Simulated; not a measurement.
# Ti: substituted relatives, part 3 of 4

The structure type of Ti is kept and its elements are changed: Ti → Mn; Ti → Si. Wanted are volume, gap and formation energy of each.

DFT r2SCAN, scalar-relativistic, plane waves, PAW. Earlier steps stand in the parts before.

### Step 9. Probe: one point at the start (Si)

Input file input.yaml:

```yaml
crystal:
  lattice:
    - [-1.2711189831, 1.2711189831, 1.2711189831]
    - [1.2711189831, -1.2711189831, 1.2711189831]
    - [1.2711189831, 1.2711189831, -1.2711189831]
  atoms:
    - { symbol: Si, position: [0.0, 0.0, 0.0] }
basis:
  ecutwfc: 500
kpoints:
  mp_grid: { grid: [10, 10, 10] }
hamiltonian:
  xc: r2scan
scf:
  occupations: { method: gaussian, width: 0.1 }
output:
  forces: true
  stress: true
  eigenvalues: true
```

Run with:

```sh
$ dft run input.yaml --threads 1 --pin off --max-ram 2560MiB --backend cpu --events-out ev --progress --plain --runs-dir out
```

The log of the run, cut to the lines that bear on the results:

```text
[...]
SCF converged after 6 iterations
Free energy (F): -636.339573 eV
[...]
E sigma→0 (E₀):  -636.338199 eV
Entropy (-TS):   -0.002749 eV (-2.749 meV/atom)
Fermi energy:    20.509424 eV
[...]
--- Forces (eV/Å), atoms counted from 1 ---
  atom   1  Si     0.00000000     0.00000000     0.00000000
[...]
--- Stress (GPa, compression-positive) ---
      174.621458      -0.000000       0.000000
       -0.000000     174.621458      -0.000000
        0.000000      -0.000000     174.621458
  P = ⅓ Tr σ = 174.6215 GPa (1746.215 kbar)
--- Band table (eV; the first three rows and the last of 47) ---
  k-point 0: bands = ["-1.2945", "36.7452", "36.7452", "36.7452", "42.0652", "42.0652"]
[...]
```

It took 0.85 s on 1 thread of Arm Neoverse V1, shared host; peak memory 0.32 GiB.

From the probe: pressure 174.6 GPa, largest force 0.00 eV/Å, gap on this mesh none (metal). Stress or forces are large, so a loose relaxation on a coarse mesh comes first.

### Step 10. A loose first relaxation (Si)

input.yaml, as its differences from that of step 9:

```diff
@@ -19 +19,6 @@
   eigenvalues: true
+relax:
+  adjacent_minimum: "off"
+  f_tol: 0.05
+  max_steps: 60
+  cell: { stress_tol: 0.5 }
```

Run with:

```sh
$ dft run input.yaml --threads 1 --pin off --max-ram 2560MiB --backend cpu --events-out ev --progress --plain --runs-dir out
```

The log of the run:

```text
Warning: RAYON_NUM_THREADS=1 ignored (pool sized by the plan → 1); use --threads N
[... 2 set-up lines as earlier in the session ...]
Pseudopotential: Si, paw, valence charge 4, recommended cutoff 500 eV (meta_gga), Si.paw
[... 6 set-up lines as earlier in the session ...]
Crystal: 1 atoms, lattice volume = 8.215 Å³
Basis set: ecut = 500 eV, 201 PW (Γ), exchange–correlation on 72×72×72 points (64 copies of the dense FFT grid, shifted against one another)
Bands: 6, of which v1, the nominal top of the filled ones, is band 2 counted from 1 (1 counted from 0)
[... 1 set-up line as earlier in the session ...]
Space group: Im-3m (ITA 229), of the structure as read, at distance tolerance 2.0e-5 Å
k-points: 47 of 1000
Non-local potential: Si, projectors of the file, l = 0: 2, l = 1: 2, l = 2: 2
[... 1 set-up line as earlier in the session ...]
PAW frozen core: Si, regenerated for the run's functional (the file was generated under x = pbe(κ = 0.804, μ = 0.2195149727645171), c = pbe(β = 0.06672455060314922))
PAW one-centre angular grid: Si, 302 points (default); XC on 160 Gauss nodes
Initial density: superposition of atomic densities (neutral atoms: chi_scale 0, normalization atom), corrected by the library's trained network
[... 2 set-up lines as earlier in the session ...]
SCF iter   1: F=—  HF=-636.347206 eV  |F-HF|=—  |Δ(HF+E_count)|=         —  Δρ=4.08e-3  dr2=5.86e-4  dr2_τ=6.07e-2  ethr=1.77e-3  ⟨swp⟩=5.9  Hψ=2851  notcnv=0
preconditioner: auto → none  [metal: Δε(μ)=0.058 eV  Ē_g=20.999 eV  σ=0.100 eV  W_gap=0.31  n_scr=0 (ndim 8)  ℏωp=25.9 eV  f_vac=0.000  D(μ)=0.54/eV (n_scr^D=0)]
SCF iter   2: F=—  HF=-636.339934 eV  |F-HF|=—  |Δ(HF+E_count)|=   7.27e-3  Δρ=3.54e-3  dr2=6.62e-4  dr2_τ=2.87e-6  ethr=1.47e-5  ⟨swp⟩=2.1  Hψ=928  notcnv=0  defer=13
SCF iter   3: F=—  HF=-636.339595 eV  |F-HF|=—  |Δ(HF+E_count)|=   3.39e-4  Δρ=8.97e-4  dr2=4.02e-5  dr2_τ=2.02e-7  ethr=1.47e-5  ⟨swp⟩=1.1  Hψ=272  notcnv=0  defer=13
SCF iter   4: F=—  HF=-636.339573 eV  |F-HF|=—  |Δ(HF+E_count)|=   2.23e-5  Δρ=4.67e-5  dr2=1.15e-7  dr2_τ=8.48e-10  ethr=1.00e-6  ⟨swp⟩=1.4  Hψ=300  notcnv=0  defer=13
iter 5 did not close the SCF: its close was put off for the readings that it lacked (scf_convergence_deferred on its scf_iter line)
SCF iter   5: F=-636.339573 eV  HF=-636.339573 eV  |F-HF|=4.70e-9  |Δ(HF+E_count)|=   2.22e-8  Δρ=2.01e-5  dr2=2.03e-8  dr2_τ=1.12e-10  ethr=2.87e-9  ⟨swp⟩=2.1  Hψ=333  notcnv=0  defer=13
SCF iter   6: F=-636.339573 eV  HF=-636.339573 eV  |F-HF|=5.98e-10  |Δ(HF+E_count)|=   3.71e-9  Δρ=8.67e-6  dr2=3.54e-9  dr2_τ=1.72e-11  ethr=5.06e-10  ⟨swp⟩=3.5  Hψ=1137  notcnv=0
SCF 1 converged in 6 iterations: F = -636.339573 eV  dr2 = 3.54e-9
relax step   1: F+E_penalty+E_count = -636.33957290 eV  Δ(F+E_penalty+E_count) = +0.000e0 eV  max|allowed force component| = 0.000e0 eV/Å  Δτ_max = 0.0000 Å  P = +174.621 GPa  Ω = 8.215 Å³  (6 SCF iters, dr2 threshold 1.00e-7 eV, accepted)
Crystal: 1 atoms, lattice volume = 9.476 Å³
Basis set: ecut = 500 eV, 225 PW (Γ), exchange–correlation on 72×72×72 points (64 copies of the dense FFT grid, shifted against one another)
[... 2 set-up lines as earlier in the session ...]
iter 1 solved again at ethr=1.32e-4 eV; its pass at ethr=3.10e-3 eV (dr2=5.26e-3 eV) is discarded
SCF iter   1: F=—  HF=-637.349745 eV  |F-HF|=—  |Δ(HF+E_count)|=         —  Δρ=8.31e-3  dr2=5.26e-3  dr2_τ=1.71e-2  ethr=1.32e-4  ⟨swp⟩=1.0  Hψ=3108  notcnv=0
preconditioner: auto → none  [metal: Δε(μ)=0.072 eV  Ē_g=19.141 eV  σ=0.100 eV  W_gap=0.35  n_scr=0 (ndim 8)  ℏωp=24.1 eV  f_vac=0.000  D(μ)=0.68/eV (n_scr^D=12)]
SCF iter   2: F=—  HF=-637.367874 eV  |F-HF|=—  |Δ(HF+E_count)|=   1.81e-2  Δρ=4.88e-3  dr2=1.78e-3  dr2_τ=5.22e-6  ethr=1.32e-4  ⟨swp⟩=2.2  Hψ=561  notcnv=0
SCF iter   3: F=—  HF=-637.367163 eV  |F-HF|=—  |Δ(HF+E_count)|=   7.11e-4  Δρ=1.00e-3  dr2=7.15e-5  dr2_τ=8.74e-7  ethr=4.45e-5  ⟨swp⟩=2.2  Hψ=465  notcnv=0
SCF iter   4: F=—  HF=-637.367148 eV  |F-HF|=—  |Δ(HF+E_count)|=   1.54e-5  Δρ=2.91e-4  dr2=6.00e-6  dr2_τ=2.73e-8  ethr=1.79e-6  ⟨swp⟩=1.0  Hψ=283  notcnv=0
SCF iter   5: F=-637.367147 eV  HF=-637.367147 eV  |F-HF|=6.19e-10  |Δ(HF+E_count)|=   9.91e-7  Δρ=3.15e-5  dr2=5.69e-8  dr2_τ=1.10e-9  ethr=2.50e-9  ⟨swp⟩=4.1  Hψ=1340  notcnv=0
SCF 2 converged in 5 iterations: F = -637.367147 eV  dr2 = 5.69e-8
relax step   2: F+E_penalty+E_count = -637.36714681 eV  Δ(F+E_penalty+E_count) = -1.028e0 eV  max|allowed force component| = 0.000e0 eV/Å  Δτ_max = 0.0000 Å  P = +96.207 GPa  Ω = 9.476 Å³  energy of the carried Pulay correction = -9.341e-5 eV  (5 SCF iters, dr2 threshold 1.00e-7 eV, accepted)
Crystal: 1 atoms, lattice volume = 10.860 Å³
Basis set: ecut = 500 eV, 249 PW (Γ), exchange–correlation on 72×72×72 points (64 copies of the dense FFT grid, shifted against one another)
iter 1 solved again at ethr=7.11e-5 eV; its pass at ethr=3.10e-3 eV (dr2=2.84e-3 eV) is discarded
SCF iter   1: F=—  HF=-637.942430 eV  |F-HF|=—  |Δ(HF+E_count)|=         —  Δρ=5.50e-3  dr2=2.85e-3  dr2_τ=1.08e-2  ethr=7.11e-5  ⟨swp⟩=1.0  Hψ=3019  notcnv=0
preconditioner: auto → none  [metal: Δε(μ)=0.052 eV  Ē_g=17.549 eV  σ=0.100 eV  W_gap=0.29  n_scr=0 (ndim 8)  ℏωp=22.5 eV  f_vac=0.000  D(μ)=0.67/eV (n_scr^D=12)]
SCF iter   2: F=—  HF=-637.961101 eV  |F-HF|=—  |Δ(HF+E_count)|=   1.87e-2  Δρ=3.29e-3  dr2=9.71e-4  dr2_τ=2.45e-6  ethr=7.11e-5  ⟨swp⟩=2.0  Hψ=564  notcnv=0
SCF iter   3: F=—  HF=-637.960728 eV  |F-HF|=—  |Δ(HF+E_count)|=   3.73e-4  Δρ=6.62e-4  dr2=3.58e-5  dr2_τ=1.44e-6  ethr=2.43e-5  ⟨swp⟩=2.3  Hψ=362  notcnv=0
SCF iter   4: F=—  HF=-637.960723 eV  |F-HF|=—  |Δ(HF+E_count)|=   4.34e-6  Δρ=1.87e-4  dr2=2.77e-6  dr2_τ=4.08e-8  ethr=8.95e-7  ⟨swp⟩=1.0  Hψ=282  notcnv=0
SCF iter   5: F=-637.960723 eV  HF=-637.960723 eV  |F-HF|=2.86e-9  |Δ(HF+E_count)|=   1.81e-7  Δρ=1.36e-5  dr2=1.11e-8  dr2_τ=7.69e-10  ethr=2.50e-9  ⟨swp⟩=4.0  Hψ=1405  notcnv=0
SCF 3 converged in 5 iterations: F = -637.960723 eV  dr2 = 1.11e-8
relax step   3: F+E_penalty+E_count = -637.96072318 eV  Δ(F+E_penalty+E_count) = -5.936e-1 eV  max|allowed force component| = 0.000e0 eV/Å  Δτ_max = 0.0000 Å  P = +46.818 GPa  Ω = 10.860 Å³  energy of the carried Pulay correction = -1.746e-4 eV  (5 SCF iters, dr2 threshold 1.00e-7 eV, accepted)
Crystal: 1 atoms, lattice volume = 12.372 Å³
Basis set: ecut = 500 eV, 321 PW (Γ), exchange–correlation on 72×72×72 points (64 copies of the dense FFT grid, shifted against one another)
iter 1 solved again at ethr=5.53e-5 eV; its pass at ethr=3.10e-3 eV (dr2=2.21e-3 eV) is discarded
SCF iter   1: F=—  HF=-638.226330 eV  |F-HF|=—  |Δ(HF+E_count)|=         —  Δρ=4.35e-3  dr2=2.23e-3  dr2_τ=6.89e-3  ethr=5.53e-5  ⟨swp⟩=1.0  Hψ=3025  notcnv=0
preconditioner: auto → none  [metal: Δε(μ)=0.022 eV  Ē_g=16.132 eV  σ=0.100 eV  W_gap=0.13  n_scr=0 (ndim 8)  ℏωp=21.1 eV  f_vac=0.000  D(μ)=0.78/eV (n_scr^D=12)]
SCF iter   2: F=—  HF=-638.247136 eV  |F-HF|=—  |Δ(HF+E_count)|=   2.08e-2  Δρ=2.52e-3  dr2=6.62e-4  dr2_τ=2.49e-6  ethr=5.53e-5  ⟨swp⟩=2.0  Hψ=564  notcnv=0
SCF iter   3: F=—  HF=-638.247008 eV  |F-HF|=—  |Δ(HF+E_count)|=   1.28e-4  Δρ=3.76e-4  dr2=1.04e-5  dr2_τ=1.55e-6  ethr=1.65e-5  ⟨swp⟩=2.1  Hψ=356  notcnv=0
SCF iter   4: F=—  HF=-638.247012 eV  |F-HF|=—  |Δ(HF+E_count)|=   3.94e-6  Δρ=1.16e-4  dr2=8.47e-7  dr2_τ=3.46e-8  ethr=2.60e-7  ⟨swp⟩=1.3  Hψ=299  notcnv=0
SCF iter   5: F=-638.247012 eV  HF=-638.247012 eV  |F-HF|=2.73e-10  |Δ(HF+E_count)|=   7.02e-7  Δρ=2.69e-6  dr2=5.46e-10  dr2_τ=7.87e-11  ethr=2.50e-9  ⟨swp⟩=5.1  Hψ=1496  notcnv=0
SCF 4 converged in 5 iterations: F = -638.247012 eV  dr2 = 5.46e-10
relax step   4: F+E_penalty+E_count = -638.24701231 eV  Δ(F+E_penalty+E_count) = -2.863e-1 eV  max|allowed force component| = 0.000e0 eV/Å  Δτ_max = 0.0000 Å  P = +17.299 GPa  Ω = 12.372 Å³  energy of the carried Pulay correction = -2.457e-4 eV  (5 SCF iters, dr2 threshold 1.00e-7 eV, accepted)
Crystal: 1 atoms, lattice volume = 13.766 Å³
Basis set: ecut = 500 eV, 369 PW (Γ), exchange–correlation on 72×72×72 points (64 copies of the dense FFT grid, shifted against one another)
iter 1 solved again at ethr=3.86e-5 eV; its pass at ethr=3.10e-3 eV (dr2=1.54e-3 eV) is discarded
SCF iter   1: F=—  HF=-638.312520 eV  |F-HF|=—  |Δ(HF+E_count)|=         —  Δρ=3.34e-3  dr2=1.56e-3  dr2_τ=3.31e-3  ethr=3.86e-5  ⟨swp⟩=1.0  Hψ=3008  notcnv=0
preconditioner: auto → none  [metal: Δε(μ)=0.050 eV  Ē_g=15.077 eV  σ=0.100 eV  W_gap=0.27  n_scr=0 (ndim 8)  ℏωp=20.0 eV  f_vac=0.000  D(μ)=0.44/eV (n_scr^D=0)]
SCF iter   2: F=—  HF=-638.327284 eV  |F-HF|=—  |Δ(HF+E_count)|=   1.48e-2  Δρ=1.80e-3  dr2=3.84e-4  dr2_τ=2.19e-6  ethr=3.86e-5  ⟨swp⟩=2.0  Hψ=563  notcnv=0
SCF iter   3: F=—  HF=-638.327313 eV  |F-HF|=—  |Δ(HF+E_count)|=   2.93e-5  Δρ=1.71e-4  dr2=2.15e-6  dr2_τ=7.87e-7  ethr=9.60e-6  ⟨swp⟩=2.0  Hψ=358  notcnv=0
SCF iter   4: F=—  HF=-638.327324 eV  |F-HF|=—  |Δ(HF+E_count)|=   1.11e-5  Δρ=8.62e-5  dr2=5.46e-7  dr2_τ=1.84e-8  ethr=2.50e-9  ⟨swp⟩=6.3  Hψ=1646  notcnv=0
SCF iter   5: F=-638.327326 eV  HF=-638.327326 eV  |F-HF|=3.99e-9  |Δ(HF+E_count)|=   1.17e-6  Δρ=7.86e-6  dr2=4.46e-9  dr2_τ=1.17e-10  ethr=2.50e-9  ⟨swp⟩=2.1  Hψ=896  notcnv=0
SCF 5 converged in 5 iterations: F = -638.327326 eV  dr2 = 4.46e-9
relax step   5: F+E_penalty+E_count = -638.32732560 eV  Δ(F+E_penalty+E_count) = -8.031e-2 eV  max|allowed force component| = 0.000e0 eV/Å  Δτ_max = 0.0000 Å  P = +2.383 GPa  Ω = 13.766 Å³  energy of the carried Pulay correction = -2.995e-4 eV  (5 SCF iters, dr2 threshold 1.00e-7 eV, accepted)
Crystal: 1 atoms, lattice volume = 14.088 Å³
iter 1 solved again at ethr=1.30e-6 eV; its pass at ethr=3.10e-3 eV (dr2=5.21e-5 eV) is discarded
SCF iter   1: F=—  HF=-638.329125 eV  |F-HF|=—  |Δ(HF+E_count)|=         —  Δρ=6.09e-4  dr2=5.24e-5  dr2_τ=1.25e-4  ethr=1.30e-6  ⟨swp⟩=2.4  Hψ=2921  notcnv=0
preconditioner: auto → none  [metal: Δε(μ)=0.079 eV  Ē_g=14.896 eV  σ=0.100 eV  W_gap=0.42  n_scr=0 (ndim 8)  ℏωp=19.8 eV  f_vac=0.000  D(μ)=0.42/eV (n_scr^D=0)]
SCF iter   2: F=—  HF=-638.329550 eV  |F-HF|=—  |Δ(HF+E_count)|=   4.25e-4  Δρ=3.66e-4  dr2=1.65e-5  dr2_τ=8.60e-8  ethr=1.30e-6  ⟨swp⟩=2.0  Hψ=378  notcnv=0
SCF iter   3: F=—  HF=-638.329553 eV  |F-HF|=—  |Δ(HF+E_count)|=   2.49e-6  Δρ=5.51e-5  dr2=2.77e-7  dr2_τ=4.74e-8  ethr=4.13e-7  ⟨swp⟩=2.0  Hψ=362  notcnv=0
SCF iter   4: F=-638.329553 eV  HF=-638.329553 eV  |F-HF|=4.53e-8  |Δ(HF+E_count)|=   5.43e-7  Δρ=1.68e-5  dr2=2.03e-8  dr2_τ=9.79e-10  ethr=2.50e-9  ⟨swp⟩=5.0  Hψ=1479  notcnv=0
SCF 6 converged in 4 iterations: F = -638.329553 eV  dr2 = 2.03e-8
relax step   6: F+E_penalty+E_count = -638.32955319 eV  Δ(F+E_penalty+E_count) = -2.228e-3 eV  max|allowed force component| = 0.000e0 eV/Å  Δτ_max = 0.0000 Å  P = -0.103 GPa  Ω = 14.088 Å³  energy of the carried Pulay correction = -3.107e-4 eV  (4 SCF iters, dr2 threshold 1.00e-7 eV, accepted)
Basis set: ecut = 500 eV, 369 PW (Γ), exchange–correlation on 80×80×80 points (64 copies of the dense FFT grid, shifted against one another)
[... 1 set-up line as earlier in the session ...]
iter 1 solved again at ethr=6.01e-8 eV; its pass at ethr=3.10e-3 eV (dr2=2.40e-6 eV) is discarded
SCF iter   1: F=—  HF=-638.333519 eV  |F-HF|=—  |Δ(HF+E_count)|=         —  Δρ=4.04e-4  dr2=1.90e-6  dr2_τ=3.60e-6  ethr=6.01e-8  ⟨swp⟩=3.1  Hψ=3575  notcnv=0
preconditioner: auto → none  [metal: Δε(μ)=0.086 eV  Ē_g=14.899 eV  σ=0.100 eV  W_gap=0.45  n_scr=0 (ndim 8)  ℏωp=19.8 eV  f_vac=0.000  D(μ)=0.41/eV (n_scr^D=0)]
SCF iter   2: F=—  HF=-638.333561 eV  |F-HF|=—  |Δ(HF+E_count)|=   4.23e-5  Δρ=2.12e-4  dr2=5.38e-7  dr2_τ=7.79e-8  ethr=4.74e-8  ⟨swp⟩=2.0  Hψ=378  notcnv=0
SCF iter   3: F=—  HF=-638.333574 eV  |F-HF|=—  |Δ(HF+E_count)|=   1.24e-5  Δρ=8.27e-6  dr2=4.45e-9  dr2_τ=1.00e-10  ethr=1.35e-8  ⟨swp⟩=2.0  Hψ=380  notcnv=0
SCF iter   4: F=-638.333574 eV  HF=-638.333574 eV  |F-HF|=1.31e-9  |Δ(HF+E_count)|=   8.97e-9  Δρ=2.79e-6  dr2=4.74e-10  dr2_τ=7.61e-12  ethr=2.50e-11  ⟨swp⟩=5.2  Hψ=1499  notcnv=0
SCF 7 converged in 4 iterations: F = -638.333574 eV  dr2 = 4.74e-10
relax step   7: F+E_penalty+E_count = -638.33357383 eV  Δ(F+E_penalty+E_count) = -4.021e-3 eV  max|allowed force component| = 0.000e0 eV/Å  Δτ_max = 0.0000 Å  P = +0.214 GPa  Ω = 14.088 Å³  stress off target by 2.14e-1 GPa  SCF on the basis re-selected at this cell (its energy is not comparable with the rows above)  (4 SCF iters)
basis re-selected at this cell: Δ(F+E_penalty+E_count) = -4.021e-3 eV, ΔP = +0.317 GPa vs the last step (what re-selecting the basis moved, of the pressure what is left beyond the Pulay correction that the steps carried, after the strain that the cell walked since its last selection, with what the two solves' SCF thresholds leave and, on support functions, any second-order correction that the steps lacked; it is no measure of the basis error at this ecutwfc). The dense FFT grid was sized anew with the basis: this SCF ran on 20×20×20 points, the steps before it on 18×18×18, so part of this shift can come from that change (see relax.cell in the input reference). This SCF's stress stands 2.14e-1 GPa from its target on what of the cell is left free (relax.cell.stress_tol is 5.00e-1 GPa) and its largest allowed force component is 0.00e0 eV/Å (relax.f_tol is 5.00e-2 eV/Å): within both
SCF converged after 4 iterations
Free energy (F): -638.333574 eV
Harris-Foulkes:  -638.333574 eV  (|F-HF|=1.31e-9)
Internal energy: -638.331512 eV  (E = F + TS)
E sigma→0 (E₀):  -638.332543 eV
Entropy (-TS):   -0.002062 eV (-2.062 meV/atom)
Fermi energy:    11.029935 eV
--- Per-component energies (eV) ---
  E_band       = 19.910710
  E_kinetic    = 41.509920
  E_local      = 4.618623  (includes V_loc(G=0)·N_el)
  E_nonlocal   = 24.283755
  E_hartree    = 0.308419
  E_xc         = -52.296116
  E_vxc        = -51.516199  (∫ρ·V_xc dr)
  E_paw        = -518.909014  (= ΣΔE_a)
  E_vpaw       = -1.925183  (= ΣTr[D̂ρ^β])
  E_aug_tail   = 0.000005  (compensation charges beyond the density's cutoff)
  E_vtau       = 2.322934  (kinetic-family band-sum trace: ∫τ·v_τ [+ j·A + Jᵃ·Aᵃ] dr)
  E_ewald      = -137.770671
  E_core_change = -0.076433  (= ΣΔE_core)
  E_smearing   = -0.002062  (= −TS)
  E_closure    = -0.000000  (closes the sum)
  Σ components = -638.333574   (vs F -638.333574, Δ=0.00e0)
--- Forces (eV/Å), atoms counted from 1 ---
  atom   1  Si     0.00000000    -0.00000000     0.00000000
  max |Σ_I F_I| component: 2.82e-33 eV/Å
--- Stress (GPa, compression-positive) ---
        0.214199      -0.000000       0.000000
        0.000000       0.214199      -0.000000
       -0.000000      -0.000000       0.214199
  P = ⅓ Tr σ = 0.2142 GPa (2.142 kbar)
--- Band table (eV; the first three rows and the last of 47) ---
  k-point 0: bands = ["-4.4886", "23.8238", "23.8238", "23.8238", "24.4547", "24.4547"]
  k-point 1: bands = ["-4.1543", "20.4206", "21.6056", "23.3021", "23.4510", "25.6243"]
  k-point 2: bands = ["-3.1543", "15.8031", "19.6571", "21.7161", "22.1245", "24.2299"]
  k-point 46: bands = ["10.4610", "10.4610", "10.4610", "13.0366", "13.2531", "13.2531"]
--- Relaxed structure (6 steps of the walk, 6 accepted, 1 SCFs on fresh bases) ---
  F+E_penalty+E_count = -638.33357383 eV   max|allowed force component| = 0.000e0 eV/Å   (the final SCF, on the basis selected at the relaxed cell)
  cell:  # Å, volume = 14.0882 Å³
    - [-1.5214753979587088, 1.5214753979587088, 1.5214753979587088]
    - [1.5214753979587088, -1.5214753979587088, 1.5214753979587088]
    - [1.5214753979587088, 1.5214753979587088, -1.5214753979587088]
  atoms:
    - { symbol: Si, position: [0.0, 0.0, 0.0] }
```

It took 5.6 s on 1 thread of Arm Neoverse V1, shared host; peak memory 0.35 GiB.

Relaxation path:

| step | energy from step 1 (eV/cell) | largest force component (eV/Å) | pressure (GPa) | volume (Å³) |
| --- | --- | --- | --- | --- |
| 1 | 0.0000 | 0.0000 | 174.62 | 8.22 |
| 2 | -1.0276 | 0.0000 | 96.21 | 9.48 |
| 3 | -1.6212 | 0.0000 | 46.82 | 10.86 |
| 4 | -1.9074 | 0.0000 | 17.30 | 12.37 |
| 5 | -1.9878 | 0.0000 | 2.38 | 13.77 |
| 6 | -1.9900 | 0.0000 | -0.10 | 14.09 |
| 7 | -1.9940 | 0.0000 | 0.21 | 14.09 |

Step 1 is the start. Step 7 repeats the geometry before it on a plane-wave basis chosen anew for that cell, so its energy need not be comparable with the rows above.

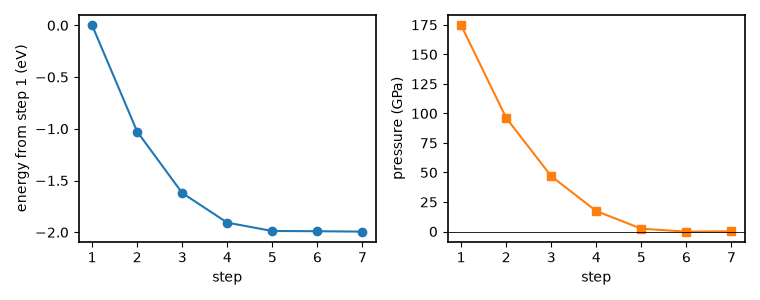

Energy and pressure along the relaxation.

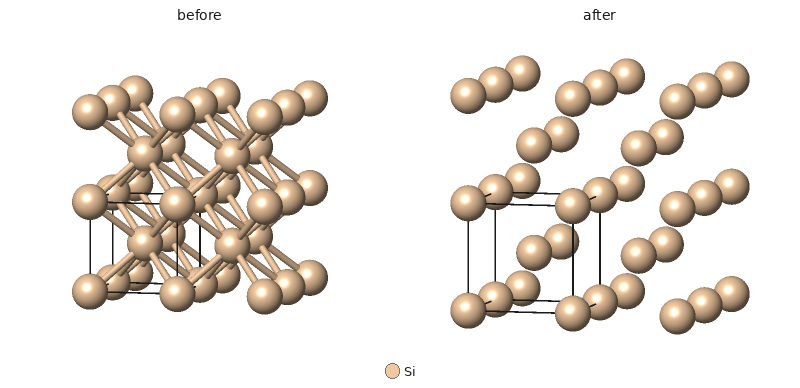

Before and after, at one scale.

Lengths and angles in the start's conventional setting:

|  | before | after | change |
| --- | --- | --- | --- |
| a (Å) | 2.542 | 3.043 | +19.7 % |
| b (Å) | 2.542 | 3.043 | +19.7 % |
| c (Å) | 2.542 | 3.043 | +19.7 % |
| volume (Å³/atom) | 8.22 | 14.09 | +71.5 % |
| shortest distance (Å) | 2.202 | 2.635 | +19.7 % |
| space group (0.01 Å) | Im-3m | Im-3m | same |

Forces and stress were held to the start's 48 operations: a distortion of lower symmetry was not tested.

[end of part 3 of 4]
